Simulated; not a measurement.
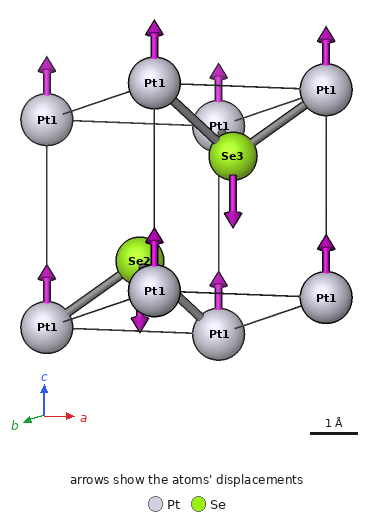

Lattice vibrations of crystalline PtSe2 relaxed at 4 GPa, space group P-3m1 (No. 164), at the zone centre. The optical levels lie at 161 (×2), 213, 219, 222 (×2) cm⁻¹. One mode is drawn. Displacements are drawn as purple arrows; their common scale and sign are arbitrary. Style: ball-and-stick. Shown: the cell of the calculation, from a free direction.

These are results of DFT PBEsol, scalar-relativistic, plane waves, PAW, not measurements. (plane-wave cutoff 420 eV; k-point mesh 12 × 12 × 8; occupations fermi dirac; smearing width 0.15 eV; target pressure 4 GPa; no spin polarisation)

The frequencies depend somewhat on the k-mesh and the smearing.

Which of these frequencies is the drawn mode's?

The level at 219 cm⁻¹. This is the A₂u mode, optical level 3 of 4, counted from below, infrared-active by symmetry. The Se sublattice moves against the Pt sublattice, along c; the kinetic energy is shared as Se 55 %, Pt 45 %. In this calculation the crystal has no gap, so free carriers would screen its infrared response.

Run time: the PBEsol phonon run behind this took 1.8 min (wall time) on one thread of Intel Xeon 6975P-C (Granite Rapids), with a peak memory of 1.8 GiB. Launch command: `dft run input.yaml --threads 1 --pin off --max-ram 3072MiB --backend cpu --events-out ev --progress --plain --runs-dir out`. The host was shared with other jobs. The program was a development build.
